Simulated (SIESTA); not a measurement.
## A series of single points on BaZrO3

System: BaZrO3 (Pm-3m, 5 atoms in the cell).
Method: Kohn-Sham DFT of a periodic cell, PBEsol, PseudoDojo 0.4 standard, converted to PSML, no spin polarisation (SIESTA 5.4.2).

The 7 runs differ only in the geometry, by an even scaling of the cell at fixed fractional positions. The structure derives from an entry of the Crystallography Open Database.

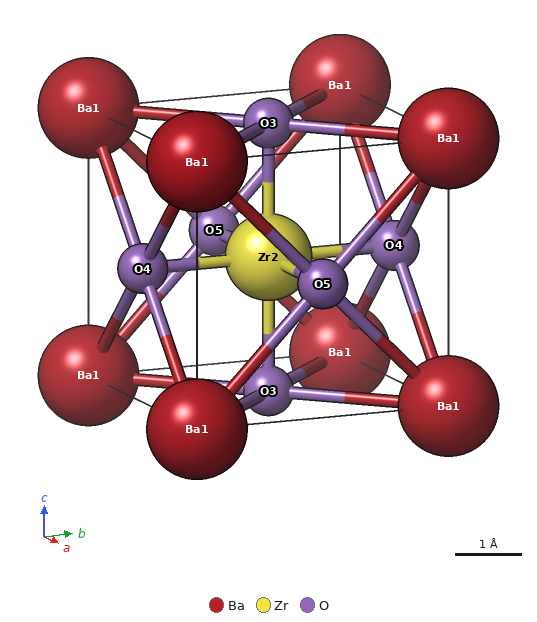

Figure 1. The structure of run 4 (ball-and-stick view of the cell of the calculation, seen slightly off an axis; atoms are numbered from 1 in the order of the input).

## Input of run 4
```
SystemName                      BaZrO3
SystemLabel                     BaZrO3
NumberOfSpecies                 3
NumberOfAtoms                   5
%block ChemicalSpeciesLabel
  1  56 Ba
  2  40 Zr
  3   8 O
%endblock ChemicalSpeciesLabel

LatticeConstant                 1.0 Ang
%block LatticeVectors
     4.1913400000     0.0000000000     0.0000000000
     0.0000000000     4.1913400000     0.0000000000
     0.0000000000     0.0000000000     4.1913400000
%endblock LatticeVectors
AtomicCoordinatesFormat         Fractional
%block AtomicCoordinatesAndAtomicSpecies
     0.0000000000     0.0000000000     0.0000000000  1  Ba
     0.5000000000     0.5000000000     0.5000000000  2  Zr
     0.5000000000     0.5000000000     0.0000000000  3  O
     0.5000000000     0.0000000000     0.5000000000  3  O
     0.0000000000     0.5000000000     0.5000000000  3  O
%endblock AtomicCoordinatesAndAtomicSpecies

%block kgrid.MonkhorstPack
    6   0   0  0.0
    0   6   0  0.0
    0   0   6  0.0
%endblock kgrid.MonkhorstPack
XC.Functional                   GGA
XC.Authors                      PBEsol
PAO.BasisSize                   DZP
PAO.EnergyShift                 0.003 Ry
Mesh.Cutoff                     800 Ry
OccupationFunction              FD
ElectronicTemperature           0.05 eV
MaxSCFIterations                120
SCF.MustConverge                false
SCF.Mixer.Method                Pulay
SCF.Mixer.Weight                0.25
SCF.Mixer.History               8
SCF.DM.Tolerance                5.0e-05
SCF.H.Tolerance                 1.0e-03 eV
WriteForces                     true
Charge.Mulliken                 end
Charge.Hirshfeld                end
Charge.Voronoi                  end
SaveRho                         true
SaveElectrostaticPotential      true
%block PAO.Basis
  Ba 5
  n=5 0 2
    4.395 0.000
  n=6 0 2
    9.500 0.000
  n=5 1 2
    5.243 0.000
  n=6 1 1
    9.500
  n=5 2 1
    7.000
  Zr 5
  n=4 0 2
    3.497 0.000
  n=5 0 2
    8.986 0.000
  n=4 1 2
    4.065 0.000
  n=5 1 1
    8.986
  n=4 2 2
    7.326 0.000
%endblock PAO.Basis
```

Command:
```bash
siesta BaZrO3.fdf > BaZrO3.out 2>&1
```

Run 5 has the same physical settings and fractional positions; its lattice vectors (Å) are:
```
   4.219098    0.000000    0.000000
   0.000000    4.219098    0.000000
   0.000000    0.000000    4.219098
```

## Results, with one run withheld

```csv
run,volume per atom (Å³),"free energy per atom, from the lowest run given (meV)",pressure (GPa),gap on the mesh (eV)
1,13.843,40.43,13.63,3.05
2,14.137,19.52,9.23,3.02
3,14.432,6.31,5.23,2.98
4,14.726,0.00,1.70,2.94
5,15.021,?,?,?
6,15.315,5.45,−4.43,2.87
7,15.610,15.90,−6.94,2.83
```

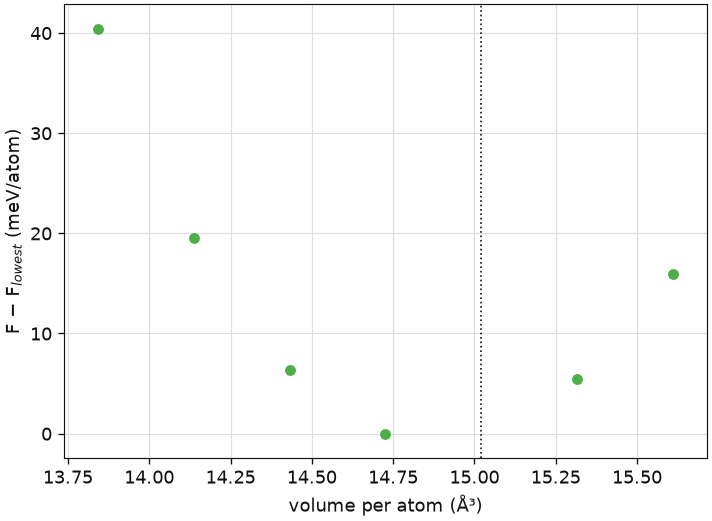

Figure 2. Free energy per atom of the runs given; the dotted line marks run 5.

What should run 5 give?

A cubic polynomial in V^(−2/3) (the Birch–Murnaghan form), fitted to the 6 runs given, misses them by at most 0.03 meV per atom. With x = V^(−2/3) − 0.16698 Å⁻², it reads F = 0.93897 + 2040.9 x + 6.2057e+05 x² + 1.0683e+06 x³ (meV per atom). At run 5 it gives −0.04 meV per atom, and the run itself gives −0.09. The slope of the fit gives a pressure −dF/dV of −1.53 GPa there, and the run prints −1.55 GPa. The fit has its minimum at 14.876 Å³ per atom, where V d²F/dV² gives 161 GPa: the bulk modulus at this level, since symmetry fixes the shape and the positions. The gap on the mesh goes, without turning, from 3.05 eV in run 1 to 2.83 eV in run 7; run 5 has 2.90 eV. These are gaps of this functional on this mesh, which can miss the band edges; they aren't the measured gap.

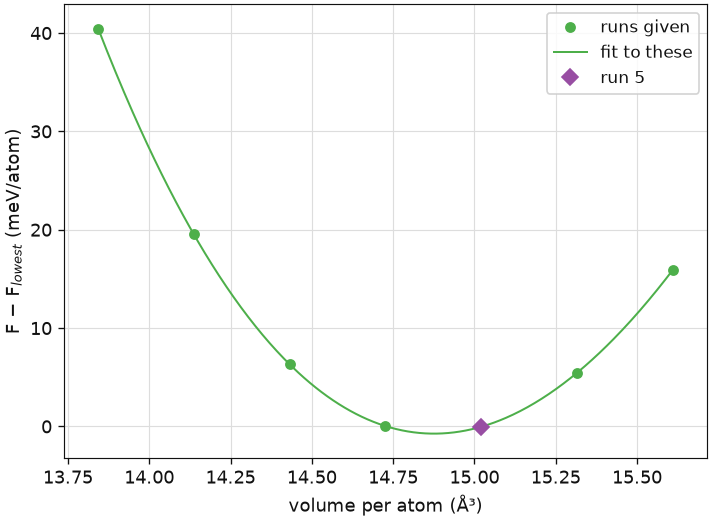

Figure 3. The fit and the withheld run.

## Some lines of the output (run 5)
```
[...]
outcell: Cell volume (Ang**3)        :     75.1033
stepf: Fermi-Dirac step function
siesta: Etot    =     -3486.454713
siesta: FreeEng =     -3486.454713
        iscf     Eharris(eV)        E_KS(eV)     FreeEng(eV)     dDmax    Ef(eV) dHmax(eV)
siesta: E_KS(eV) =            -3495.8645
siesta: E_KS - E_eggbox =     -3495.8645
siesta: Etot    =     -3495.864522
siesta: FreeEng =     -3495.864522
siesta:         Fermi =      -7.487796
siesta: Cell volume =         75.103270 Ang**3
    Orbital volume contribution        =           4.785052 eV
```

Notes: Points of doubt noted for this run: mulliken charges of long orbitals. With a small basis of atomic orbitals these values can differ much from converged plane-wave results.

Cost: 7 timed runs behind this (PBEsol single point; inputs of 5 atoms) needed 2.9 to 4.2 min of wall time each (median 3.8 min), on one thread of AMD EPYC 7R43 (Zen 3). The hosts were shared with other jobs, which can slow a run.
